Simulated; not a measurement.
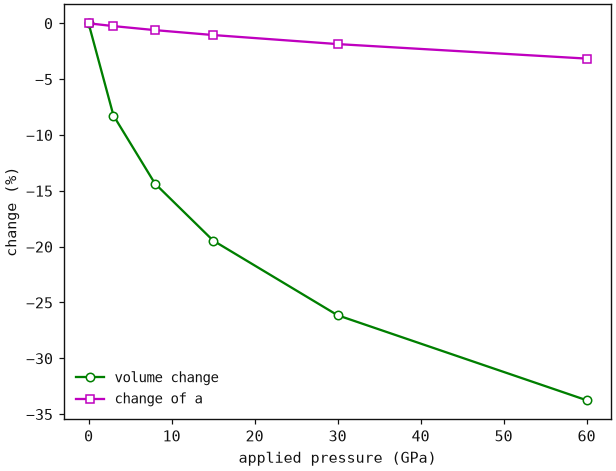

The figure shows the volume change and change of a against applied pressure for C, space group R-3m (No. 166).

Structure:
```yaml
crystal:
  lattice:
    - [2.12680, -1.22790, -0.01100]
    - [2.12680, 1.22790, -0.01100]
    - [-1.39690, 0.00000, 3.54240]
  atoms:
    - { symbol: C, position: [0.83333, 0.83333, 0.00000] }
    - { symbol: C, position: [0.16667, 0.16667, 0.00000] }
```

Calculation: volume, enthalpy and cell of a crystal along a series of hydrostatic pressures at zero temperature, keeping its symmetry; changes are against the given cell; the k mesh follows the cell and the gap; plane waves with PAW datasets, Γ-centred k mesh. Level: r2SCAN, no spin polarisation.

wave cutoff 500 eV; occupations Gaussian; k mesh at zero pressure 14×14×8; smearing width at zero pressure 0.02 eV.

The change of b equals the change of a.

Q: How does the volume change vary with applied pressure?

A: It falls from 0.00 % at applied pressure 0 GPa to −33.75 % at 60 GPa.

Q: Read off the course of the change of a.

A: It falls from 0.00 % at applied pressure 0 GPa to −3.16 % at 60 GPa.

Keep in mind: a crossing between the sampled k points may be missed; coarse k mesh; far from the equilibrium volume.

Run times: 6 timed runs behind this (inputs of 2 atoms) took 39 s to 2.2 min of wall time each (median 79 s), on one thread of Intel Xeon Platinum 8488C (Sapphire Rapids). Of these: r2SCAN cell relaxation, 39 s. Launch command: `dft run input.yaml --threads 1 --pin off --max-ram 2560MiB --backend cpu --events-out ev --progress --plain --runs-dir out`. The hosts were shared, and the program was a development build.
